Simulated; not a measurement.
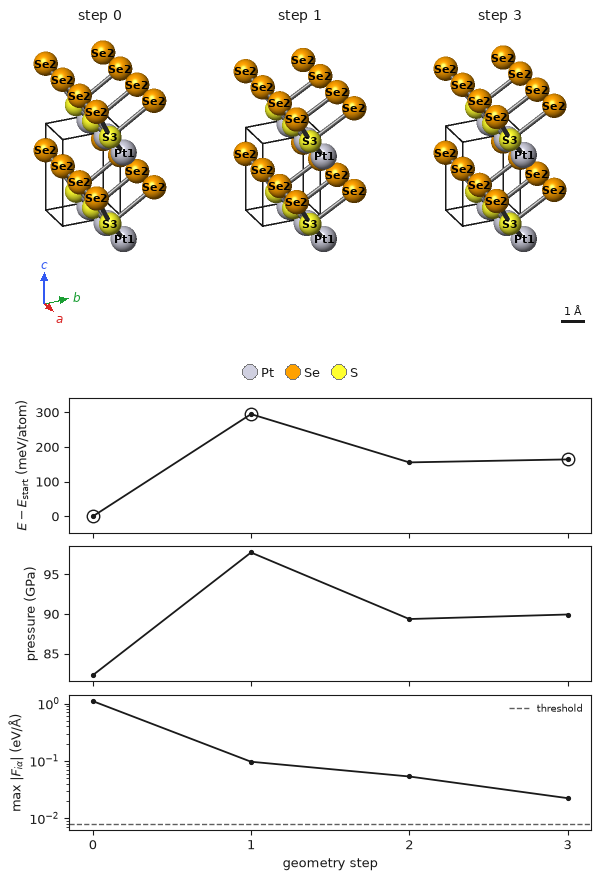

Frames of a relaxation of a crystal of PtSeS (set up in P3m1), marked on the history of the run. Style: ball-and-stick. Shown: the cell of the calculation, repeated 3 × 1 × 2 with one cell outlined, slightly off an axis.

Case: relaxed at 90 GPa.

Level of theory: DFT PBE, scalar-relativistic, plane waves, PAW.

Input file:
```yaml
crystal:
  lattice:
    - [3.4069432629, 0.0, 0.0]
    - [-1.7034716315, 2.950499415, 0.0]
    - [0.0, 0.0, 3.8667397542]
  atoms:
    - { symbol: Pt, position: [0.3333333333, 0.6666666667, 0.0124657184] }
    - { symbol: Se, position: [0.0, 0.0, 0.6920027189] }
    - { symbol: S, position: [0.6666666667, 0.3333333333, 0.2955315627] }
basis:
  ecutwfc: 420
kpoints:
  mp_grid: { grid: [15, 15, 12] }
hamiltonian:
  xc: pbe
scf:
  occupations: { method: gaussian, width: 0.1 }
output:
  forces: true
  stress: true
  eigenvalues: true
relax:
  adjacent_minimum: "off"
  f_tol: 0.008
  max_steps: 50
  cell: { stress_tol: 0.08, p_target: 90.0 }
```

Run as
```bash
dft run input.yaml --threads 1 --pin off --max-ram 1331MiB --backend cpu --events-out ev --progress --plain --runs-dir out
```

Question: Describe the path.

Answer: The run was cut off at its time limit before it had confirmed the relaxation, so the last structure need not be the relaxed one. After 3 geometry steps the energy has risen by 164 meV per atom. With the target pressure of 90 GPa, the enthalpy E + pV changes by −24.3 meV per atom. Largest force component: 1.1 eV/Å at the start, 0.022 eV/Å at the end. Pressure: 82.28 GPa at the start and 89.94 GPa at the end. The atom that moves furthest relative to the cell is Se2 (0.035 Å along −c). By element the largest moves are Se 0.035 Å, S 0.030 Å, Pt 0.005 Å. The drawn cell changes as follows: a = b 3.407 → 3.412 Å (+0.1 %), c 3.867 → 3.756 Å (−2.9 %); the volume changes by −2.6 %. Among the contacts that change: Se2–S3 2.494 → 2.430 Å, Pt1–Se2 2.325 → 2.329 Å. Bond angles that change, for instance: Se2–S3–Se2 86.2° → 89.2°, S3–Se2–S3 86.2° → 89.2°. The space group stays P3m1 (No. 156). The run took of the order of 70 core-seconds on a shared host. From step 0 to 1: Se2 moves most (0.04 Å), volume −4.3 %, energy +295 meV per atom. From step 1 to 3: volume +1.8 %, energy −131 meV per atom.

| step | E − E(0), meV/atom | largest force component, eV/Å | pressure, GPa | volume, Å³/atom |
| --- | --- | --- | --- | --- |
| 0 | 0.00 | 1.1031 | 82.28 | 12.956 |
| 1 | 295.00 | 0.0968 | 97.77 | 12.399 |
| 2 | 155.73 | 0.0535 | 89.37 | 12.636 |
| 3 | 164.36 | 0.0224 | 89.94 | 12.621 |
